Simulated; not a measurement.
System: Al₃Ru₂, space group I4/mmm (No. 139).

Structure:
```
CELL_PARAMETERS angstrom
3.07336 0.00000 0.00000
0.00000 3.07336 0.00000
0.00000 0.00000 14.25166
ATOMIC_POSITIONS crystal
Al 0.00000 0.00000 0.00000
Al 0.50000 0.50000 0.30626
Al 0.00000 0.00000 0.19374
Al 0.50000 0.50000 0.50000
Al 0.00000 0.00000 0.80626
Al 0.50000 0.50000 0.69374
Ru 0.50000 0.50000 0.10566
Ru 0.00000 0.00000 0.39434
Ru 0.00000 0.00000 0.60566
Ru 0.50000 0.50000 0.89434
```

Computed with an electronic-structure code: energy, stress and cell of a relaxed crystal along a series of strains, atoms and what the cell freedom names relaxed within the symmetry; plane waves with PAW datasets, Γ-centred k mesh; energies extrapolated to zero smearing. Level: PBEsol, no spin polarisation.

wave cutoff 420 eV; k mesh 12×12×4; occupations Gaussian; smearing width 0.1 eV; strain kind isotropic; cell freedom cell held, all vectors scaled.

What does the calculation give for the energy change against strain? The strain takes the values −4.5, −3.0, −1.5, 0.0, 1.5, 3.0, 4.5 %.

The energy rises on both sides of the starting structure, which is therefore the lowest of these points. The energy change is 171 meV/atom at strain −4.5 % and 125 meV/atom at 4.5 %; the lowest computed point is at strain 0.0 % (0 meV/atom), and no other minimum shows. The solid is metallic at every point.

| strain (%) | energy change (meV/atom) |
| --- | --- |
| −4.5 | 171 |
| −3.0 | 72 |
| −1.5 | 17 |
| 0.0 | 0 |
| 1.5 | 15 |
| 3.0 | 59 |
| 4.5 | 125 |

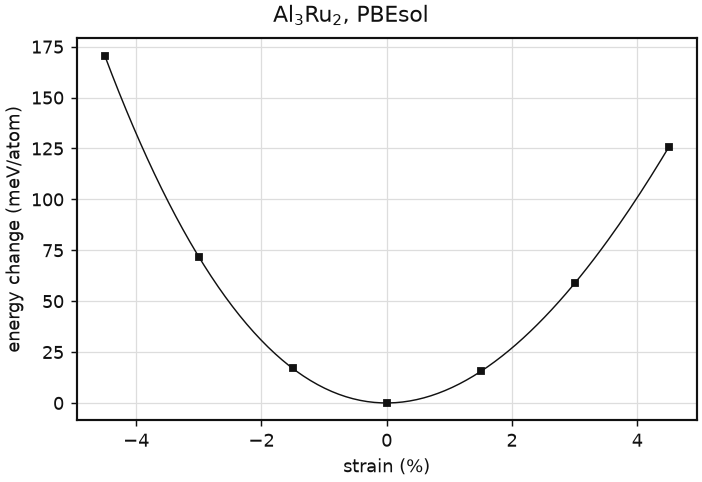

Note: given cell holds a small stress on this mesh.

Wall time of the runs with 10 atoms in the input: PBEsol single point, 13 s; PBEsol relaxation (6 runs), 41 to 49 s each. They ran on one thread of Intel Xeon 6975P-C (Granite Rapids). Launch command: `dft run input.yaml --threads 1 --pin off --max-ram 2560MiB --backend cpu --events-out ev --progress --plain --runs-dir out`. The times give a sense of scale, and aren't a controlled comparison. The hosts were shared, so the times are rough. The program was a development build.
